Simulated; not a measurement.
**BaTiO₃: a changed input and its effect**

System: BaTiO₃ (Amm2, 10 atoms in the cell).
Method of run 1: DFT, r2SCAN, plane waves, PAW, no spin polarisation.

The structure derives from an entry of the Crystallography Open Database. Text and figures count atoms from 1; the logs count them from 0 in places.

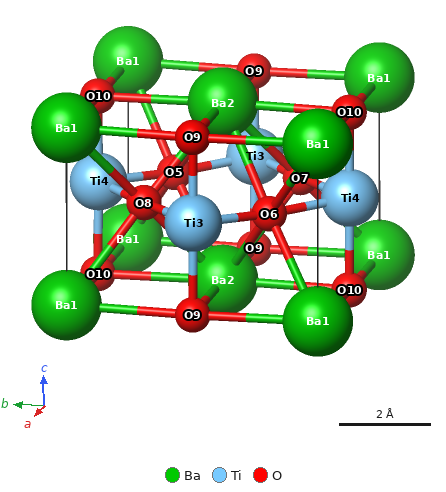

Figure 1. The input geometry (ball-and-stick view of the cell of the calculation, seen slightly off an axis; atoms are numbered from 1 in the order of the input).

## Input file, run 1
```yaml
crystal:
  lattice:
    - [-4.02922242, -2.86802185, 2.87636235]
    - [-4.02922242, 2.86802185, -2.87636235]
    - [0.0, 2.86802185, 2.87636235]
  atoms:
    - { symbol: Ba, position: [0.0, 0.0, 0.0] }
    - { symbol: Ba, position: [0.5, 0.5, 0.0] }
    - { symbol: Ti, position: [0.0062, 0.4938, 0.5124] }
    - { symbol: Ti, position: [0.5062, 0.9938, 0.5124] }
    - { symbol: O, position: [0.2437, 0.7563, 0.4874] }
    - { symbol: O, position: [0.7437, 0.2563, 0.4874] }
    - { symbol: O, position: [0.24592, 0.25408, 0.50524] }
    - { symbol: O, position: [0.74592, 0.75408, 0.50524] }
    - { symbol: O, position: [0.00262, 0.49738, 0.99184] }
    - { symbol: O, position: [0.50262, 0.99738, 0.99184] }
  symmetry: { tolerance: 0.0003 }
kpoints:
  mp_grid: { grid: [3, 3, 5], shift: [0, 0, 0] }
magnetization:
  spin_polarized: false
scf:
  occupations: { method: cold, width: 0.0241 }
  mixing: { preconditioner: none }
hamiltonian:
  pseudopotentials: { kind: paw }
  xc: r2scan
basis:
  ecutwfc: "600 eV"
output:
  forces: true
  stress: true
  eigenvalues: true
```

Command:
```bash
dft run input.yaml --threads 1 --pin off --max-ram 2560MiB --backend cpu --events-out ev --progress --plain --runs-dir out
```

Hardware: 1 thread of Arm Neoverse V1, 24 GiB of memory available, shared host.

## Output, shortened to warnings, some set-up lines, iterations and results (run 1)
```
Basis set: ecut = 600 eV, 4401 PW (Γ), exchange–correlation on 192×192×144 points (64 copies of the dense FFT grid, shifted against one another)
Symmetry: 4 space group operations
k-points: 16 of 45 (time reversal used)
Initial density: superposition of atomic densities (neutral atoms: chi_scale 0, normalization atom), corrected by the library's trained network
[...]
SCF iter   1: F=—  HF=-20367.343722 eV  |F-HF|=—  |Δ(HF+E_count)|=         —  Δρ=2.19e-2  dr2=8.13e-1  dr2_τ=4.48e-1  ethr=1.77e-3  ⟨swp⟩=6.8  Hψ=3404  notcnv=0  defer=1
SCF iter   2: F=—  HF=-20367.803717 eV  |F-HF|=—  |Δ(HF+E_count)|=   4.60e-1  S|Δr|=    0.00e0  Δρ=3.50e-2  dr2=1.80e0  dr2_τ=1.66e-1  ethr=1.02e-3  ⟨swp⟩=3.0  Hψ=1805  …
SCF iter   3: F=—  HF=-20367.523428 eV  |F-HF|=—  |Δ(HF+E_count)|=   2.80e-1  S|Δr|=    0.00e0  Δρ=9.58e-3  dr2=9.86e-2  dr2_τ=3.22e-3  ethr=1.02e-3  ⟨swp⟩=2.8  Hψ=1203  …
SCF iter   4: F=—  HF=-20367.513744 eV  |F-HF|=—  |Δ(HF+E_count)|=   9.68e-3  S|Δr|=    0.00e0  Δρ=4.76e-3  dr2=3.71e-2  dr2_τ=1.76e-3  ethr=1.23e-4  ⟨swp⟩=2.0  Hψ=893  …
SCF iter   5: F=—  HF=-20367.506914 eV  |F-HF|=—  |Δ(HF+E_count)|=   6.83e-3  S|Δr|=    0.00e0  Δρ=1.12e-3  dr2=1.89e-3  dr2_τ=1.34e-4  ethr=4.63e-5  ⟨swp⟩=2.4  Hψ=1180  …
SCF iter   6: F=—  HF=-20367.506572 eV  |F-HF|=—  |Δ(HF+E_count)|=   3.42e-4  S|Δr|=    0.00e0  Δρ=2.02e-4  dr2=5.78e-5  dr2_τ=4.89e-6  ethr=2.37e-6  ⟨swp⟩=2.0  Hψ=1125  …
SCF iter   7: F=—  HF=-20367.506549 eV  |F-HF|=—  |Δ(HF+E_count)|=   2.23e-5  S|Δr|=    0.00e0  Δρ=7.83e-5  dr2=6.75e-6  dr2_τ=6.74e-7  ethr=7.23e-8  ⟨swp⟩=2.0  Hψ=1236  …
SCF iter   8: F=—  HF=-20367.506549 eV  |F-HF|=—  |Δ(HF+E_count)|=   4.07e-7  S|Δr|=    0.00e0  Δρ=4.10e-5  dr2=2.03e-6  dr2_τ=2.01e-7  ethr=8.44e-9  ⟨swp⟩=2.0  Hψ=1046  …
SCF iter   9: F=—  HF=-20367.506549 eV  |F-HF|=—  |Δ(HF+E_count)|=   3.24e-7  S|Δr|=    0.00e0  Δρ=1.27e-5  dr2=1.87e-7  dr2_τ=3.09e-8  ethr=2.54e-9  ⟨swp⟩=2.0  Hψ=1213  …
SCF iter  10: F=-20367.506549 eV  HF=-20367.506549 eV  |F-HF|=4.95e-10  |Δ(HF+E_count)|=   2.61e-8  S|Δr|=    0.00e0  Δρ=2.38e-6  dr2=3.85e-9  dr2_τ=4.89e-10  ethr=1.25e-10  …
SCF 1 converged in 10 iterations: F = -20367.506549 eV  dr2 = 3.85e-9
SCF converged after 10 iterations
Stability not checked: this state was not tested for a lower state beside it, because cold or Methfessel-Paxton smearing, or corrected tetrahedra, fill the levels in a way that the test cannot read (fill_not_monotonic; see scf.lower_state_search)
Free energy (F): -20367.506549 eV
Harris-Foulkes:  -20367.506549 eV  (|F-HF|=4.95e-10)
Internal energy: -20367.506549 eV  (E = F + TS)
E sigma→0 (E₀):  -20367.506549 eV
Fermi energy:    10.594203 eV
Step filling:    the computed levels leave a gap of 2.1853 eV = 90.7 smearing widths at the electron count; against every level under it full and every level over it empty, smearing changes F+E_penalty+E_count by +0.00e0 meV and its σ→0 estimate by +0.00e0 meV
--- Per-component energies (eV) ---
  E_band       = -389.104546
  E_kinetic    = 1939.749281
  E_local      = -4281.402543  (includes V_loc(G=0)·N_el)
  E_nonlocal   = 397.958716
  E_hartree    = 1663.373315
  E_xc         = -948.618479
  E_vxc        = -1205.825715  (∫ρ·V_xc dr)
  E_paw        = -13568.597455  (= ΣΔE_a)
  E_vpaw       = -639.991721  (= ΣTr[D̂ρ^β])
  E_aug_tail   = 0.003643  (compensation charges beyond the density's cutoff)
  E_vtau       = 73.656547  (kinetic-family band-sum trace: ∫τ·v_τ [+ j·A + Jᵃ·Aᵃ] dr)
  E_ewald      = -5569.415299
  E_core_change = -0.557728  (= ΣΔE_core)
  E_smearing   = -0.000000  (= −TS)
  E_closure    = 0.000000  (closes the sum)
  Σ components = -20367.506549   (vs F -20367.506549, Δ=0.00e0)
--- Forces (eV/Å), atoms counted from 1 ---
  atom   1  Ba     0.00000000    -0.00027329     0.15877159
  atom   2  Ba     0.00000000    -0.00027329     0.15877159
  atom   3  Ti     0.00000000    -0.00956047     0.38590314
  atom   4  Ti     0.00000000    -0.00956047     0.38590314
  atom   5  O      0.00000000     0.00435852     0.26039024
  atom   6  O      0.00000000     0.00435852     0.26039024
  atom   7  O     -0.00000000     0.15754786    -0.40351878
  atom   8  O     -0.00000000     0.15754786    -0.40351878
  atom   9  O     -0.00000000    -0.15207622    -0.40158591
  atom  10  O     -0.00000000    -0.15207622    -0.40158591
  max |Σ_I F_I| component: 7.94e-5 eV/Å
--- Stress (GPa, compression-positive) ---
       -6.051375       0.000000       0.000000
        0.000000      -5.970588      -0.019665
        0.000000      -0.019665      -6.585879
  P = ⅓ Tr σ = -6.2026 GPa (-62.026 kbar)
```

The input of run 2 differs as follows (lines with − go, lines with + come):
```diff
-  mixing: { preconditioner: none }
+  algorithm: direct_min
+  eigensolver: { kind: davidson }
-  ecutwfc: "600 eV"
+  ecutwfc: 500
+  precision: f64
+accuracy: low
```

What does this change do to the results?

The free energy of run 2 is 1.8 meV per atom higher, which comes mainly from the change of cutoff or grids; a solver setting shouldn't move a converged energy. More plane waves can only lower the energy of a fixed Hamiltonian, so the higher cutoff gives the lower value. The plane waves at Γ go from 4401 to 3419. On the same kind of shared host run 2 took about 3.3 times as long.

## Output, shortened to warnings, some set-up lines, iterations and results (run 2)
```
Basis set: ecut = 500 eV, 3419 PW (Γ), exchange–correlation on 135×135×90 points (27 copies of the dense FFT grid, shifted against one another)
Symmetry: 4 space group operations
k-points: 16 of 45 (time reversal used)
Initial density: superposition of atomic densities (neutral atoms: chi_scale 0, normalization atom), corrected by the library's trained network
[...]
SCF iter   1: F=—  HF=-20367.315349 eV  |F-HF|=—  |Δ(HF+E_count)|=         —  Δρ=2.26e-2  dr2=8.62e-1  dr2_τ=4.72e-1  ethr=1.77e-3  ⟨swp⟩=9.9  Hψ=3978  notcnv=0
SCF iter   2: F=—  HF=-20367.528131 eV  |F-HF|=—  |Δ(HF+E_count)|=   2.13e-1  Δρ=8.03e-3  dr2=1.38e-1  dr2_τ=3.81e-3  ethr=1.08e-3  ⟨swp⟩=3.9  Hψ=2001  notcnv=0  defer=2
SCF iter   3: F=—  HF=-20367.491641 eV  |F-HF|=—  |Δ(HF+E_count)|=   3.65e-2  Δρ=3.43e-3  dr2=1.16e-2  dr2_τ=9.83e-4  ethr=1.54e-5  ⟨swp⟩=4.0  Hψ=4037  notcnv=0  defer=3
SCF iter   4: F=—  HF=-20367.489363 eV  |F-HF|=—  |Δ(HF+E_count)|=   2.28e-3  Δρ=1.26e-3  dr2=2.48e-3  dr2_τ=1.18e-4  ethr=1.46e-5  ⟨swp⟩=5.2  Hψ=2163  notcnv=0  defer=7
SCF iter   5: F=—  HF=-20367.488590 eV  |F-HF|=—  |Δ(HF+E_count)|=   7.72e-4  Δρ=3.26e-4  dr2=1.14e-4  dr2_τ=8.51e-6  ethr=3.10e-6  ⟨swp⟩=5.2  Hψ=1852  notcnv=0  defer=8
SCF iter   6: F=—  HF=-20367.488584 eV  |F-HF|=—  |Δ(HF+E_count)|=   6.07e-6  Δρ=3.05e-5  dr2=1.01e-6  dr2_τ=1.26e-7  ethr=1.42e-7  ⟨swp⟩=4.5  Hψ=1898  notcnv=0  defer=2
SCF iter   7: F=—  HF=-20367.488586 eV  |F-HF|=—  |Δ(HF+E_count)|=   1.46e-6  Δρ=2.60e-5  dr2=7.06e-7  dr2_τ=7.50e-8  ethr=1.26e-9  ⟨swp⟩=5.1  Hψ=2879  notcnv=0  defer=1
SCF iter   8: F=—  HF=-20367.488586 eV  |F-HF|=—  |Δ(HF+E_count)|=   1.25e-7  Δρ=1.29e-5  dr2=2.48e-7  dr2_τ=1.23e-8  ethr=8.82e-10  ⟨swp⟩=4.1  Hψ=1930  notcnv=0  defer=2
SCF iter   9: F=—  HF=-20367.488586 eV  |F-HF|=—  |Δ(HF+E_count)|=   8.55e-8  Δρ=3.41e-6  dr2=1.52e-8  dr2_τ=1.06e-9  ethr=3.10e-10  ⟨swp⟩=2.1  Hψ=1444  notcnv=0  defer=1
SCF iter  10: F=—  HF=-20367.488586 eV  |F-HF|=—  |Δ(HF+E_count)|=         —  Δρ=3.79e-7  dr2=1.43e-10  dr2_τ=8.62e-12  ethr=1.90e-11  ⟨swp⟩=4.1  Hψ=1828  notcnv=0  defer=1
SCF iter  11: F=-20367.488586 eV  HF=-20367.488586 eV  |F-HF|=3.64e-12  |Δ(HF+E_count)|=  1.35e-10  S|Δr|=    0.00e0  Δρ=1.37e-7  dr2=1.25e-11  dr2_τ=3.25e-12  ethr=1.47e-12 …
SCF 1 converged in 11 iterations: F = -20367.488586 eV  dr2 = 1.25e-11
  Residual-converged pass: ⟨swp⟩=2.1  Hψ=1396  notcnv=0  max |occ|·‖R‖ = 6.0e-6 eV (tolerance 6.7e-6 eV)  dr2=1.30e-11  dr2_τ=3.44e-12  dr2_onsite=1.25e-12  max |Δocc| = 0.0e0
SCF converged after 11 iterations
Stability not checked: this state was not tested for a lower state beside it, because cold or Methfessel-Paxton smearing, or corrected tetrahedra, fill the levels in a way that the test cannot read (fill_not_monotonic; see scf.lower_state_search)
Free energy (F): -20367.488586 eV
Harris-Foulkes:  -20367.488586 eV  (|F-HF|=3.64e-12)
Internal energy: -20367.488586 eV  (E = F + TS)
E sigma→0 (E₀):  -20367.488586 eV
Fermi energy:    10.594458 eV
Step filling:    the computed levels leave a gap of 2.1854 eV = 90.7 smearing widths at the electron count; against every level under it full and every level over it empty, smearing changes F+E_penalty+E_count by +0.00e0 meV and its σ→0 estimate by +0.00e0 meV
--- Per-component energies (eV) ---
  E_band       = -389.099184
  E_kinetic    = 1939.275849
  E_local      = -4281.262588  (includes V_loc(G=0)·N_el)
  E_nonlocal   = 398.309317
  E_hartree    = 1663.314108
  E_xc         = -948.489797
  E_vxc        = -1205.645289  (∫ρ·V_xc dr)
  E_paw        = -13568.668549  (= ΣΔE_a)
  E_vpaw       = -640.050620  (= ΣTr[D̂ρ^β])
  E_aug_tail   = 0.006102  (compensation charges beyond the density's cutoff)
  E_vtau       = 73.640039  (kinetic-family band-sum trace: ∫τ·v_τ [+ j·A + Jᵃ·Aᵃ] dr)
  E_ewald      = -5569.415299
  E_core_change = -0.557728  (= ΣΔE_core)
  E_smearing   = -0.000000  (= −TS)
  E_closure    = 0.000000  (closes the sum)
  Σ components = -20367.488586   (vs F -20367.488586, Δ=0.00e0)
--- Forces (eV/Å), atoms counted from 1 ---
  atom   1  Ba     0.00000000    -0.00027506     0.15876464
  atom   2  Ba     0.00000000    -0.00027506     0.15876464
  atom   3  Ti     0.00000000    -0.00934931     0.38559818
  atom   4  Ti     0.00000000    -0.00934931     0.38559818
  atom   5  O     -0.00000000     0.00439873     0.26077816
  atom   6  O     -0.00000000     0.00439873     0.26077816
  atom   7  O      0.00000000     0.15715273    -0.40339393
  atom   8  O      0.00000000     0.15715273    -0.40339393
  atom   9  O     -0.00000000    -0.15132863    -0.40113033
  atom  10  O     -0.00000000    -0.15132863    -0.40113033
  max |Σ_I F_I| component: 1.23e-3 eV/Å
--- Stress (GPa, compression-positive) ---
       -6.060058       0.000000       0.000000
        0.000000      -5.975164      -0.019535
        0.000000      -0.019535      -6.590169
  P = ⅓ Tr σ = -6.2085 GPa (-62.085 kbar)
[...]
```

## The two runs side by side

```csv
quantity,run 1,run 2
outcome,converged,converged
free energy per atom (eV),−2036.7507,−2036.7489
gap on the mesh (eV),2.19,2.19
pressure (GPa),−6.20,−6.21
largest force (eV/Å),0.433,0.433
SCF iterations,10,–
irreducible k-points,16,16
plane waves at Γ,4401,3419
wall time (shared host),39 s,2.2 min
```

For run 1: The cell is under a tension of 6.2 GPa at this level, so it is not at its volume of zero pressure. For run 2: These settings are looser than, or depart from, a standard set-up, so the numbers are not reference values for this system. The input asks for low accuracy.
